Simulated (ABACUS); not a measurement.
MoSi2: single-point calculation at one volume of an equation of state (part 1 of 2)

MoSi2 (3 atoms in the cell), computed with Kohn-Sham DFT of a periodic cell, r2SCAN, SG15 ONCV 1.2 PBE, no spin polarisation (ABACUS 3.10.1).

The structure derives from an entry of the Crystallography Open Database. It belongs to a series of runs on one base structure; here: volume scaled by 0.98.

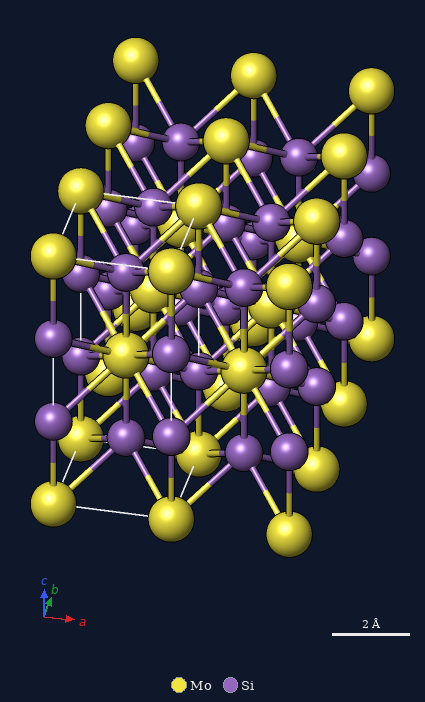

**Figure 1.** The structure as given in the input (ball-and-stick view of the cell 2 times as large as that of the calculation, set on its symmetry axes, repeated 2 × 3 × 1, seen at an oblique angle). An atom can appear more than once, as a periodic image.

**Summary**

```json
{"quantity": "outcome", "value": "converged"}
{"quantity": "space group (tolerance 0.01 Å)", "value": "I4/mmm (139)"}
{"quantity": "electrons treated", "value": "22"}
{"quantity": "free energy", "value": "−2082.0139 eV"}
{"quantity": "Fermi energy", "value": "16.361 eV"}
{"quantity": "gap on the k-point mesh", "value": "none (metallic)"}
{"quantity": "pressure", "value": "4.27 GPa"}
{"quantity": "largest force (length of the vector)", "value": "0.392 eV/Å"}
{"quantity": "hardware", "value": "4 threads of AMD EPYC (Zen 3), 32 GiB of memory available, shared host"}
```

**The input**
```python
"""ABACUS run from a structure file: ASE reads it, the script writes STRU, KPT and INPUT."""
import re
import subprocess
from ase.io import read
from ase.units import Bohr

atoms = read("POSCAR")
atoms = atoms[(-atoms.numbers).argsort(kind="stable")]  # ABACUS lists atoms element by element
pseudo = {'Mo': 'Mo_ONCV_PBE-1.2.upf', 'Si': 'Si_ONCV_PBE-1.2.upf'}
orbital = {}
magmoms = None
kmesh = [8, 8, 8]
params = {
    'suffix': 'Si2Mo',
    'calculation': 'scf',
    'basis_type': 'pw',
    'pseudo_dir': './',
    'symmetry': 1,
    'dft_functional': 'MGGA_X_R2SCAN+MGGA_C_R2SCAN',
    'ecutwfc': 94,
    'pseudo_rcut': 7,
    'nspin': 1,
    'nbands': 15,
    'ks_solver': 'dav',
    'smearing_method': 'fd',
    'smearing_sigma': 0.00367493,
    'scf_thr': 1e-08,
    'scf_nmax': 100,
    'mixing_type': 'broyden',
    'mixing_beta': 0.7,
    'cal_force': 1,
    'cal_stress': 1,
    'mixing_tau': 1,
    'kpar': 4,
}

symbols = atoms.get_chemical_symbols()
elements = list(dict.fromkeys(symbols))
lines = ["ATOMIC_SPECIES"] + [f"{e} {atoms.get_masses()[symbols.index(e)]:.4f} {pseudo[e]}" for e in elements]
if orbital:
    lines += ["", "NUMERICAL_ORBITAL"] + [orbital[e] for e in elements]
lines += ["", "LATTICE_CONSTANT", f"{1 / Bohr:.10f}", "", "LATTICE_VECTORS"]
lines += [" ".join(f"{x:.10f}" for x in v) for v in atoms.cell]
lines += ["", "ATOMIC_POSITIONS", "Direct"]
for e in elements:
    lines += ["", e, "0.0", str(symbols.count(e))]
    for i, p in enumerate(atoms.get_scaled_positions(wrap=False)):
        if symbols[i] == e:
            mag = "" if magmoms is None else " mag " + " ".join(str(x) for x in (magmoms[i] if isinstance(magmoms[i], list) else [magmoms[i]]))
            lines.append(" ".join(f"{x:.10f}" for x in p) + " 1 1 1" + mag)
open("STRU", "w").write("\n".join(lines) + "\n")
open("KPT", "w").write("K_POINTS\n0\nGamma\n%d %d %d 0 0 0\n" % tuple(kmesh))
open("INPUT", "w").write("INPUT_PARAMETERS\n" + "".join(f"{k:<20s}{v}\n" for k, v in params.items()))

done = subprocess.run(['mpirun', '-np', '4', 'abacus'])
if done.returncode:
    raise SystemExit(done.returncode)
log = open("OUT.Si2Mo/running_scf.log").read()
print("final energy (eV):", re.findall(r"FINAL_ETOT_IS (\S+)", log))
```

**File POSCAR**
```
Si2Mo
1.0
   -1.5892614214      1.5892614214      3.9041200105
    1.5892614214     -1.5892614214      3.9041200105
    1.5892614214      1.5892614214     -3.9041200105
Mo Si
1 2
Direct
    0.0000000000      0.0000000000      0.0000000000
    0.6670000000      0.6670000000      0.0000000000
    0.3330000000      0.3330000000      0.0000000000
```

**File INPUT**
```
INPUT_PARAMETERS
suffix              Si2Mo
calculation         scf
basis_type          pw
pseudo_dir          ./
symmetry            1
dft_functional      MGGA_X_R2SCAN+MGGA_C_R2SCAN
ecutwfc             94
pseudo_rcut         7
nspin               1
nbands              15
ks_solver           dav
smearing_method     fd
smearing_sigma      0.00367493
scf_thr             1e-08
scf_nmax            100
mixing_type         broyden
mixing_beta         0.7
cal_force           1
cal_stress          1
mixing_tau          1
kpar                4
```

**File STRU**
```
ATOMIC_SPECIES
Mo 95.9500 Mo_ONCV_PBE-1.2.upf
Si 28.0850 Si_ONCV_PBE-1.2.upf

LATTICE_CONSTANT
1.8897261258

LATTICE_VECTORS
-1.5892614214 1.5892614214 3.9041200105
1.5892614214 -1.5892614214 3.9041200105
1.5892614214 1.5892614214 -3.9041200105

ATOMIC_POSITIONS
Direct

Mo
0.0
1
0.0000000000 -0.0000000000 0.0000000000 1 1 1

Si
0.0
2
0.6670000000 0.6670000000 0.0000000000 1 1 1
0.3330000000 0.3330000000 0.0000000000 1 1 1
```

**File KPT**
```
K_POINTS
0
Gamma
8 8 8 0 0 0
```

Launched with:
```bash
OMP_NUM_THREADS=1 python run_abacus.py > log
```

**Output**
```
ABACUS v3.10.1

               Atomic-orbital Based Ab-initio Computation at UStc

 ------------------------------------------------------------------------------------

 READING GENERAL INFORMATION
                           global_out_dir = OUT.Si2Mo/
                           global_in_card = INPUT
                               pseudo_dir = ./
                              orbital_dir =
                                    DSIZE = 4
                                    GSIZE = 1

 READING UNITCELL INFORMATION
                                    ntype = 2
                  lattice constant (Bohr) = 1.88973
              lattice constant (Angstrom) = 1

 READING ATOM TYPE 1
                               atom label = Mo
                      L=0, number of zeta = 1
                      L=1, number of zeta = 1
                      L=2, number of zeta = 1
             number of atom for this type = 1

 READING ATOM TYPE 2
                               atom label = Si
                      L=0, number of zeta = 1
                      L=1, number of zeta = 1
                      L=2, number of zeta = 1
             number of atom for this type = 2

                        TOTAL ATOM NUMBER = 3
DIRECT COORDINATES
    atom                   x                   y                   z     mag                  vx                  vy                  vz
taud_Mo1            0.0000000000        0.0000000000        0.0000000000  0.0000        0.0000000000        0.0000000000        0.0000000000
taud_Si1            0.6670000000        0.6670000000        0.0000000000  0.0000        0.0000000000        0.0000000000        0.0000000000
taud_Si2            0.3330000000        0.3330000000        0.0000000000  0.0000        0.0000000000        0.0000000000        0.0000000000

                          Volume (Bohr^3) = 266.177
                             Volume (A^3) = 39.4433

 Lattice vectors: (Cartesian coordinate: in unit of a_0)
             -1.58926            +1.58926            +3.90412
             +1.58926            -1.58926            +3.90412
             +1.58926            +1.58926            -3.90412
 Reciprocal vectors: (Cartesian coordinate: in unit of 2 pi/a_0)
                   +0           +0.314612            +0.12807
            +0.314612                  +0            +0.12807
            +0.314612           +0.314612                  +0
 The esolver type has been set to : ksdft_pw

                PAO radial cut off (Bohr) = 7

 Read in pseudopotential file is Mo_ONCV_PBE-1.2.upf
                     pseudopotential type = NC
          exchange-correlation functional = PBE
                 nonlocal core correction = 0
                        valence electrons = 14
                                     lmax = 2
                           number of zeta = 0
                     number of projectors = 6
                           L of projector = 0
                           L of projector = 0
                           L of projector = 1
                           L of projector = 1
                           L of projector = 2
                           L of projector = 2
 XC functional updated to : MGGA_X_R2SCAN+MGGA_C_R2SCAN
          exchange-correlation functional = MGGA_X_R2SCAN+MGGA_C_R2SCAN
                PAO radial cut off (Bohr) = 7

 Read in pseudopotential file is Si_ONCV_PBE-1.2.upf
                     pseudopotential type = NC
          exchange-correlation functional = PBE
                 nonlocal core correction = 0
                        valence electrons = 4
                                     lmax = 1
                           number of zeta = 0
                     number of projectors = 4
                           L of projector = 0
                           L of projector = 0
                           L of projector = 1
                           L of projector = 1
 XC functional updated to : MGGA_X_R2SCAN+MGGA_C_R2SCAN
          exchange-correlation functional = MGGA_X_R2SCAN+MGGA_C_R2SCAN
     initial pseudo atomic orbital number = 0

 SETUP THE ELECTRONS NUMBER
            electron number of element Mo = 14
      total electron number of element Mo = 14
            electron number of element Si = 4
      total electron number of element Si = 8
            AUTOSET number of electrons:  = 22
                           occupied bands = 11
                                   NBANDS = 15
                                   NLOCAL = 27

%%%%%%%%%%%%%%%%%%%%%%%%%%%%%%%%%%%%%%%%%%%%%%%%%%%%%%%%%%%%%%%%%%%%%%%%%%%%%%%%%%%%%%%%%%%%%%%%%%%%%%%%%%
 Warning: the number of valence electrons in pseudopotential > 6 for Mo: [Kr] 4d5 5s1
 Pseudopotentials with additional electrons can yield (more) accurate outcomes, but may be less efficient.
 If you're confident that your chosen pseudopotential is appropriate, you can safely ignore this warning.
%%%%%%%%%%%%%%%%%%%%%%%%%%%%%%%%%%%%%%%%%%%%%%%%%%%%%%%%%%%%%%%%%%%%%%%%%%%%%%%%%%%%%%%%%%%%%%%%%%%%%%%%%%

 SETUP THE PLANE WAVE BASIS
 energy cutoff for charge/potential (unit:Ry) = 376
            fft grid for charge/potential = [ 54, 54, 54 ]
                        fft grid division = [ 1, 1, 1 ]
        big fft grid for charge/potential = [ 54, 54, 54 ]
                                     nbxx = 157464
                                     nrxx = 157464

 SETUP PLANE WAVES FOR CHARGE/POTENTIAL
                    number of plane waves = 32757
                         number of sticks = 1887

 PARALLEL PW FOR CHARGE/POTENTIAL
     PROC   COLUMNS(POT)             PW
        1           1887          32757
 --------------- sum -------------------
        1           1887          32757
                            number of |g| = 2040
                                  max |g| = 34.0053
                                  min |g| = 0

----------- Double Check Mixing Parameters Begin ------------
mixing_type: broyden
mixing_beta: 0.7
mixing_gg0: 1
mixing_gg0_min: 0.1
mixing_ndim: 8
----------- Double Check Mixing Parameters End ------------

 LATTICE VECTORS: (CARTESIAN COORDINATE: IN UNIT OF A0)
             -1.58926            +1.58926            +3.90412
             +1.58926            -1.58926            +3.90412
             +1.58926            +1.58926            -3.90412
                       right hand lattice = 1
                                   NORM_A = 4.50485
                                   NORM_B = 4.50485
                                   NORM_C = 4.50485
                           ALPHA (DEGREE) = 138.684
                           BETA  (DEGREE) = 138.684
                           GAMMA (DEGREE) = 59.857

 The lattice vectors have been changed (STRU_SIMPLE.cif)

(for optimal symmetric configuration:)
                             BRAVAIS TYPE = 6
                     BRAVAIS LATTICE NAME = 06. Tetrogonal I (body-centered)
                                    ibrav = 6
                                    IBRAV = 6
                                  BRAVAIS = BODY CENTERED TETROGONAL CELL
                       LATTICE CONSTANT A = 3.17852
                                C/A RATIO = 2.45656
Original cell was already a primitive cell.
                        ROTATION MATRICES = 16
              PURE POINT GROUP OPERATIONS = 16
                   SPACE GROUP OPERATIONS = 16
                              POINT GROUP = D_4h
               POINT GROUP IN SPACE GROUP = D_4h

 SETUP K-POINTS
                                    nspin = 1
                   Input type of k points = Monkhorst-Pack(Gamma)
                                   nkstot = 512
                       right hand lattice = 1
(for reciprocal lattice: )
                             BRAVAIS TYPE = 6
                     BRAVAIS LATTICE NAME = 06. Tetrogonal I (body-centered)
                                    ibrav = 6
                       right hand lattice = 1
(for k-lattice: )
                             BRAVAIS TYPE = 6
                     BRAVAIS LATTICE NAME = 06. Tetrogonal I (body-centered)
                                    ibrav = 6
                       right hand lattice = 1
                        ROTATION MATRICES = 16
                               nkstot_ibz = 59
K-POINTS REDUCTION ACCORDING TO SYMMETRY
     IBZ    DIRECT_X    DIRECT_Y    DIRECT_Z  WEIGHT  ibz2bz
       1  0.00000000  0.00000000  0.00000000  0.0020       0
       2 -0.12500000  0.00000000  0.12500000  0.0156       1
       3 -0.25000000  0.00000000  0.25000000  0.0156       2
       4 -0.37500000  0.00000000  0.37500000  0.0156       3
       5  0.50000000  0.00000000  0.50000000  0.0078       4
       6 -0.12500000 -0.12500000  0.25000000  0.0156       9
       7 -0.12500000 -0.25000000  0.37500000  0.0312      10
       8  0.37500000  0.12500000  0.50000000  0.0312      11
       9  0.50000000  0.12500000  0.37500000  0.0312      12
      10 -0.12500000  0.37500000 -0.25000000  0.0312      13
      11 -0.25000000  0.12500000  0.12500000  0.0312      14
      12 -0.12500000  0.12500000  0.00000000  0.0078      15
      13  0.25000000  0.25000000  0.50000000  0.0156      18
      14  0.37500000  0.25000000  0.37500000  0.0312      19
      15  0.50000000  0.25000000  0.25000000  0.0312      20
      16 -0.25000000  0.37500000 -0.12500000  0.0312      21
      17 -0.25000000  0.25000000  0.00000000  0.0078      22
      18  0.37500000  0.37500000  0.25000000  0.0156      27
      19  0.50000000  0.37500000  0.12500000  0.0312      28
      20 -0.37500000  0.37500000  0.00000000  0.0078      29
      21  0.50000000  0.50000000  0.00000000  0.0039      36
      22 -0.12500000  0.37500000 -0.12500000  0.0156      73
      23  0.50000000  0.12500000  0.25000000  0.0312      74
      24  0.37500000  0.12500000  0.37500000  0.0156      75
      25 -0.12500000  0.12500000  0.12500000  0.0078      79
      26  0.25000000  0.25000000  0.37500000  0.0156      82
      27  0.37500000  0.25000000  0.25000000  0.0312      83
      28  0.50000000  0.25000000  0.12500000  0.0156      84
      29 -0.25000000  0.25000000  0.12500000  0.0156      86
      30 -0.25000000  0.12500000  0.25000000  0.0156      87
[... 29 further k points ...]

                               nkstot now = 59
[... K-POINTS DIRECT COORDINATES: 59 rows ...]

           k-point number in this process = 15
       minimum distributed K point number = 14
[... stars of the k points ...]

[... K-POINTS CARTESIAN COORDINATES: 15 rows ...]

[... K-POINTS DIRECT COORDINATES: 15 rows ...]

 SETUP PLANE WAVES FOR WAVE FUNCTIONS
     energy cutoff for wavefunc (unit:Ry) = 94
              fft grid for wave functions = [ 54, 54, 54 ]
                    number of plane waves = 5777
                         number of sticks = 583

 PARALLEL PW FOR WAVE FUNCTIONS
     PROC   COLUMNS(POT)             PW
        1            583           5777
 --------------- sum -------------------
        1            583           5777

 SETUP NONLOCAL PSEUDOPOTENTIALS IN PLANE WAVE BASIS
 Mo non-local projectors:
 projector 1 L=0
 projector 2 L=0
 projector 3 L=1
 projector 4 L=1
 projector 5 L=2
 projector 6 L=2
 Si non-local projectors:
 projector 1 L=0
 projector 2 L=0
 projector 3 L=1
 projector 4 L=1
      TOTAL NUMBER OF NONLOCAL PROJECTORS = 34
```
